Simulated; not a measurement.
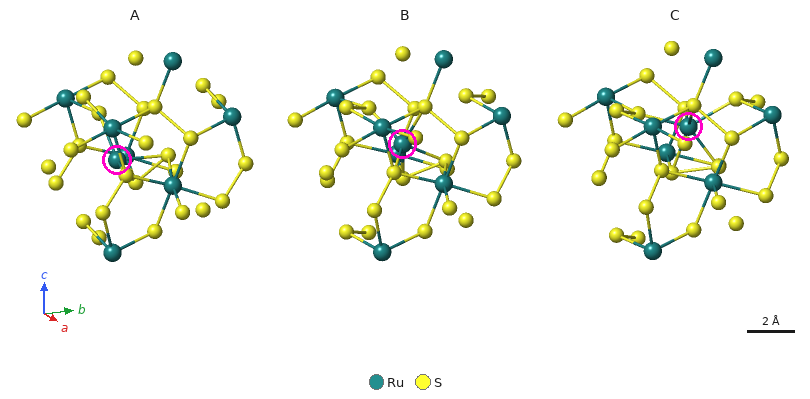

3 geometries from a converged minimum-energy path of a defect cell of composition Ru3S8 with a Ru vacancy (11 atoms in the cell), shuffled. Style: ball-and-stick. Shown: the atoms within 5.0 Å of the middle of the path, slightly off an axis. The moving atom is ringed, with any periodic copies. Bonds to atoms that aren't drawn are left out.

The calculation used DFT, PAW plane waves, PBE. Run with plane-wave cutoff 420 eV; k-point mesh 3 × 3 × 3; Gaussian smearing 0.1 eV; 3 movable images; climbing image; force threshold 0.05 eV/Å; iteration limit 40.

> One of them is the converged climbing image. Which?

A. In order along the path, whose images run from 0 to 4: C (image 1, +2.00 eV), B (image 2, +3.09 eV), A (image 3, +3.58 eV). It is a vacancy jump: a nearby atom moves into the empty site and leaves its own site empty. A Ru atom travels furthest, 3.91 Å from end to end, along [0 −1 −1], on a path that bends up to 0.64 Å away from the straight line. At the highest image its nearest neighbour (S) is 2.13 Å away, against 2.30 Å at the start, and the surrounding atoms stand up to 0.47 Å off the mean of their end positions.

Limits of the set-up: the k-point mesh may be coarse for a cell with partly filled bands; the periodic images lie only 5.5 Å apart, so the values are limited by the cell's size.

Cost: 4.3 min on 4 threads of Arm Neoverse V2 (shared host), peak memory 0.89 GiB.
